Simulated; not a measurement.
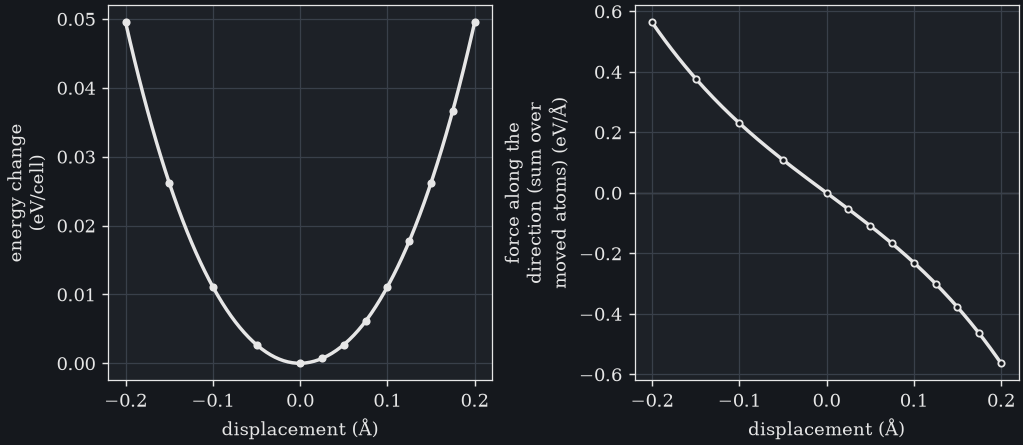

Computed with an electronic-structure code: all atoms of one element of a crystal moved along a line, all else fixed, by plane-wave density functional theory with PAW datasets, free energies less that of the undisturbed cell; scalar-relativistic. Level: PBE, no spin polarisation.

- wave cutoff: 420 eV
- k mesh: 8×8×8
- occupations: Gaussian
- smearing width: 0.05 eV
- k shift: (0, 0, 0) (mesh steps)
- start: as given
- moved element: Ca
- direction: (0, 0, 1) (Cartesian unit vector)

Structure:
```xyz
2
Lattice="0.0000 2.4490 2.4490 2.4490 0.0000 2.4490 2.4490 2.4490 0.0000" Properties=species:S:1:pos:R:3 pbc="T T T"
Ca    0.0000    0.0000    0.0000
O     2.4490    2.4490    2.4490
```

Caption: Energy change and force along the direction (sum over moved atoms) against displacement for CaO, space group Fm-3m (No. 225).

The points at displacement −0.15, −0.05, 0.1 and 0.2 follow from computed ones by symmetry.

The energy rises on both sides of the starting structure, which is therefore a minimum along this path. The energy change is 0.0495 eV/cell at displacement −0.200 Å and 0.0495 eV/cell at 0.200 Å; the lowest computed point is at displacement 0.000 Å (0.0000 eV/cell), in a single well. The force along the direction (sum over moved atoms) falls from 0.56 eV/Å at displacement −0.200 Å to −0.56 eV/Å at 0.200 Å, and changes sign near 0.000 Å. The harmonic force constant k (E = k x²/2 near the start) is 2.14 eV/Å².

Keep in mind: reference crystal is not relaxed.

Timing: 9 of the runs behind this (PBE single point; inputs of 2 atoms) took 0.7 to 2.3 s of wall time each (median 1.6 s), on one thread of Arm Neoverse V2. Launch command: `dft run input.yaml --threads 1 --pin off --max-ram 2560MiB --backend cpu --events-out ev --progress --plain --runs-dir out`. The hosts were shared, so the times are rough. The program was a development build.
